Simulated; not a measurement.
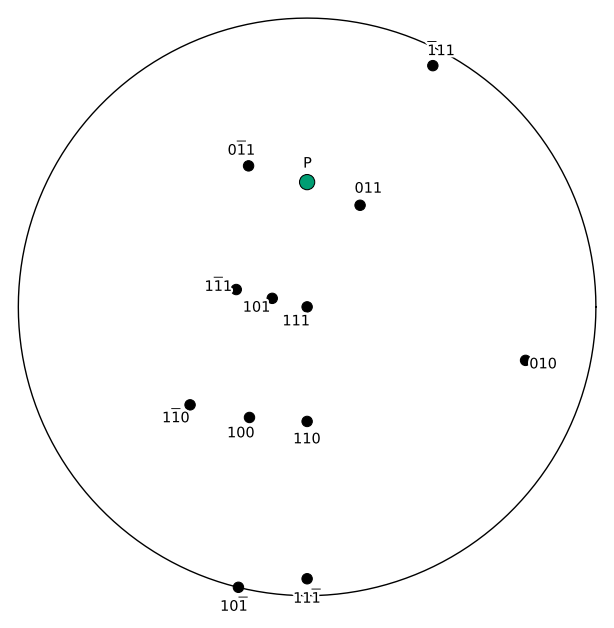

Stereographic projection of plane normals (upper hemisphere) centred on (1 1 1). Crystal: SnS, the geometry relaxed with DFT PBEsol, scalar-relativistic, plane waves, PAW. Symmetry computed with spglib at a tolerance of 0.002 Å; standard conventional cell.

a = 4.038 Å, b = 11.303 Å, c = 4.039 Å, α = 90.00°, β = 90.00°, γ = 90.00°.

> Index the pole marked P.

P is (0 0 1), 46.7° from the centre.

> What is the angle between the normals of (1 0 1) and (−1 1 1), and what are their d_hkl = 1/|g|?

90.0°; d = 2.856 Å and 2.769 Å.

Run time: a run of the PBEsol cell relaxation behind this took 60 s of wall time on 2 threads of Arm Neoverse V1. Shared host; development build.
